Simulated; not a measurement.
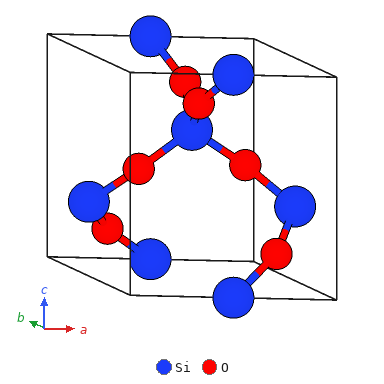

System: SiO₂, space group P6_422 (No. 181). The picture shows the cell.

The given structure:
```xyz
9
Lattice="5.0387 0.0000 0.0000 -2.5193 4.3636 0.0000 0.0000 0.0000 5.5249" Properties=species:S:1:pos:R:3 pbc="T T T"
Si   -1.2597    2.1818    1.8416
Si    1.2597    2.1818    3.6832
Si    2.5193    0.0000    0.0000
O     0.9488    3.4569    4.6040
O     2.5193    2.5501    2.7624
O     3.4681    0.9068    0.9208
O     1.5706    0.9068    4.6040
O     0.0000    1.8136    2.7624
O    -0.9488    3.4569    0.9208
```

Method: biaxial strain in the xy plane and strain along z of a crystal, fractional coordinates fixed, by plane-wave density functional theory with PAW datasets, free energies less that of the undisturbed cell, pressure positive in compression. Level: LDA, no spin polarisation.

```
       setting                   value
   wave cutoff                  420 eV
        k mesh                   6×6×4
   occupations                Gaussian
smearing width                 0.05 eV
       k shift  (0, 0, 0) (mesh steps)
         start                 relaxed
```

Predict the map of the energy change and pressure over strain zz and strain xx = yy. The grid: strain zz −0.03, −0.015, 0, 0.015, 0.03 ; strain xx = yy −0.03, −0.015, 0, 0.015, 0.03.

At the origin the energy is lower than all eight neighbouring grid points, so a minimum lies at or close to the given structure. The energy change is least, 0.00 meV/atom, at strain zz of 0 and strain xx = yy of 0, and largest, 70.39 meV/atom, at strain zz of −0.03 and strain xx = yy of −0.03. Near the origin the softest direction lies along strain zz, turned by about 25° so that strain xx = yy takes the opposite sign; the curvature across the valley is 11.1 times that along it. The pressure is least, −13.96 GPa, at strain zz of 0.03 and strain xx = yy of 0.03, and largest, 20.63 GPa, at strain zz of −0.03 and strain xx = yy of −0.03.

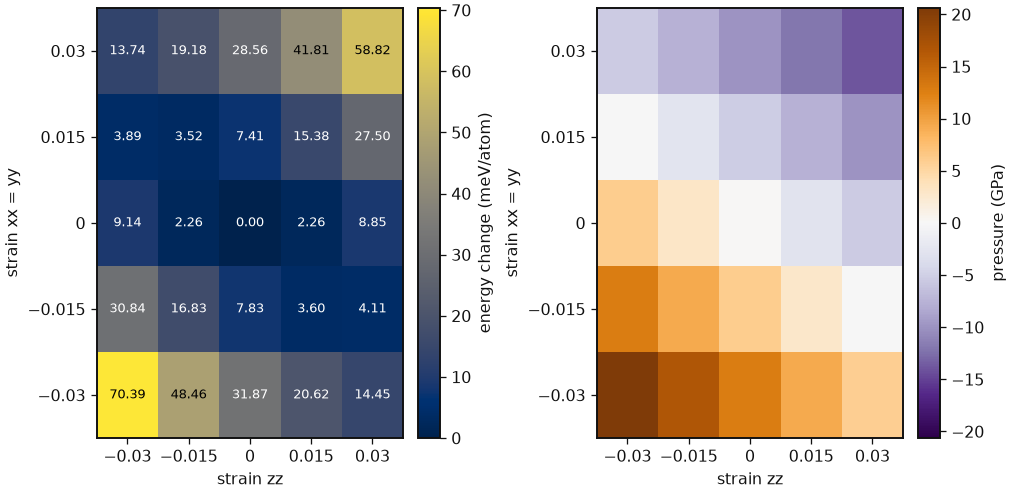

Cost: 25 of the runs behind this (LDA single point; inputs of 9 atoms) needed 9.5 to 21 s of wall time each (median 11 s), on 2 threads of AMD EPYC (Zen 3). Launch command: `dft run input.yaml --threads 2 --pin off --max-ram 5120MiB --backend cpu --events-out ev --progress --plain --runs-dir out`. The hosts were shared, and the program was a development build.
